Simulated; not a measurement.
The compound is CrBrO (space group Pmmn, No. 59), taken as coordinates from a relaxation with DFT PBE+D3(BJ), scalar-relativistic, plane waves, PAW.

```cif
data_structure
_symmetry_space_group_name_H-M 'Pmmn:1'
_symmetry_Int_Tables_number 59
_cell_length_a 3.2845
_cell_length_b 3.8543
_cell_length_c 8.2859
_cell_angle_alpha 90.000
_cell_angle_beta 90.000
_cell_angle_gamma 90.000
_cell_volume 104.90
loop_
_atom_site_label
_atom_site_type_symbol
_atom_site_symmetry_multiplicity
_atom_site_Wyckoff_symbol
_atom_site_fract_x
_atom_site_fract_y
_atom_site_fract_z
_atom_site_occupancy
Cr1 Cr 2 a 0.50000 0.50000 0.10082 1
Br1 Br 2 b 0.00000 0.50000 0.32332 1
O1 O 2 b 0.00000 0.50000 0.95175 1
```

Describe how the polyhedra about Cr are linked (bonds: Br–Cr below 2.8 Å and Cr–O below 2.3 Å).

Cr: CrBr2O4 octahedron, sharing edges with six neighbours and corners with two neighbours.

They form layers of corner- and edge-sharing octahedra parallel to (001).

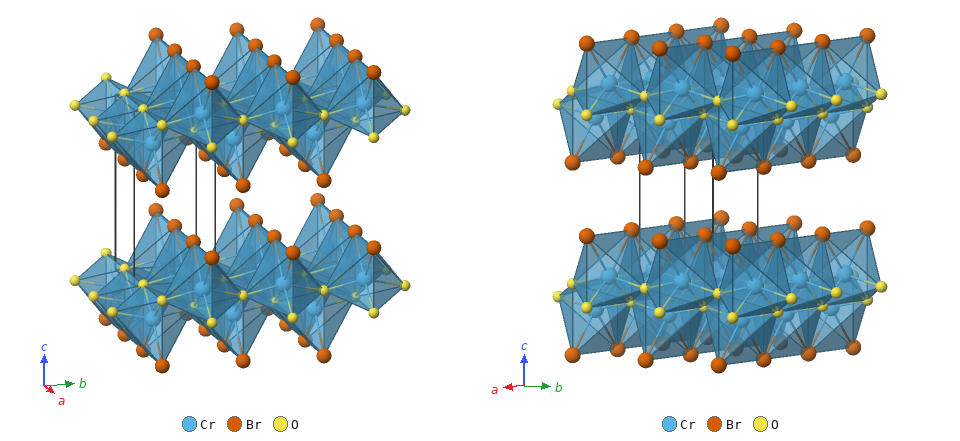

Polyhedra are drawn about Cr (bonds: Br–Cr below 2.8 Å and Cr–O below 2.3 Å); other atoms are plain spheres. Two views of the same piece.

The PBE+D3(BJ) cell relaxation behind this (6 atoms in its input) took 71 s of wall time on one thread (processor not recorded). The program was a development build.
